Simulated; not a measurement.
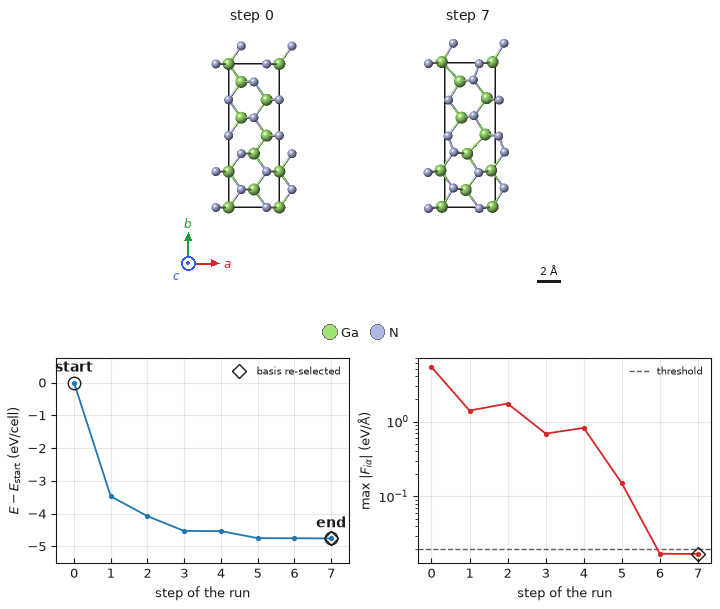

First and last geometry of a relaxation of an interface cell of composition GaN, with the history of the run. A ball-and-stick model of the cell of the calculation, reduced to other axes, seen along the c axis. Lengths and directions refer to the drawn axes.

Case: antiphase boundary on (1 1 0), species swapped.

Level of theory: DFT PBE, scalar-relativistic, plane waves, PAW.

Input file:
```yaml
crystal:
  lattice:
    - [3.2162589205, 0.0, 0.0]
    - [0.0, 4.5484769855, 0.0]
    - [0.0, 0.0, 12.8650356821]
  atoms:
    - { symbol: Ga, position: [0.0, 0.0, 0.0] }
    - { symbol: "N", position: [0.0, 0.25, 0.125] }
    - { symbol: Ga, position: [0.5, 0.5, 0.125] }
    - { symbol: "N", position: [0.5, 0.75, 0.0] }
    - { symbol: Ga, position: [0.0, 0.0, 0.25] }
    - { symbol: "N", position: [0.0, 0.25, 0.375] }
    - { symbol: Ga, position: [0.5, 0.5, 0.375] }
    - { symbol: "N", position: [0.5, 0.75, 0.25] }
    - { symbol: "N", position: [0.0, 0.0, 0.5] }
    - { symbol: Ga, position: [0.0, 0.25, 0.625] }
    - { symbol: "N", position: [0.5, 0.5, 0.625] }
    - { symbol: Ga, position: [0.5, 0.75, 0.5] }
    - { symbol: "N", position: [0.0, 0.0, 0.75] }
    - { symbol: Ga, position: [0.0, 0.25, 0.875] }
    - { symbol: "N", position: [0.5, 0.5, 0.875] }
    - { symbol: Ga, position: [0.5, 0.75, 0.75] }
basis:
  ecutwfc: 420
kpoints:
  mp_grid: { grid: [8, 6, 2] }
hamiltonian:
  xc: pbe
scf:
  occupations: { method: gaussian, width: 0.05 }
output:
  forces: true
  stress: true
  eigenvalues: true
  populations: true
  write_density: true
  write_potential: true
  elf: true
  volumetric_format: npy
relax:
  adjacent_minimum: "off"
  f_tol: 0.02
  max_steps: 45
  cell: { fix: [a, b, alpha, beta, gamma], stress_tol: 0.1 }
```

Command:
```bash
dft run input.yaml --threads 2 --pin off --max-ram 5120MiB --backend cpu --events-out ev --progress --plain --runs-dir out
```

> What do the curves and the structures tell?

It converged. The largest moves relative to the cell, 0.38 Å, are those of Ga3, Ga5, Ga10 and Ga16. Ga5 goes roughly along −a. By element the largest moves are Ga 0.38 Å, N 0.37 Å. The volume changes by +0.9 %, with a unchanged at 4.548 Å, b 12.865 → 12.975 Å (+0.9 %), c unchanged at 3.216 Å. Among the contacts that change: N4–N15 1.970 → 1.541 Å, Ga1–Ga14 1.970 → 2.374 Å, Ga3–N4 1.970 → 2.041 Å, Ga14–N15 1.970 → 2.011 Å. New near contacts form: N4–N15 (1.97 → 1.54 Å), N6–N9 (1.97 → 1.54 Å). Bond angles that change, for instance: Ga10–N11–Ga12 109.5° → 102.5°, Ga10–N11–Ga16 109.5° → 114.3°, N13–Ga16–N15 109.5° → 114.2°. The energy falls by 4.755 eV per cell of the calculation in 6 accepted moves (7 points after the start). The largest force component goes from 5.3 to 0.017 eV/Å. Pressure: 12.30 GPa at the start and 2.41 GPa at the end. The SCF was repeated once at an unchanged geometry on a basis and grid sized afresh for the cell, which shifted the energy by 4.8 meV per cell of the calculation at most.

Cost: the PBE cell relaxation behind this (16 atoms in its input) needed 3.2 min of wall time on 2 threads of Arm Neoverse V2, with a peak memory of 0.83 GiB. The host was shared, and the program was a development build.
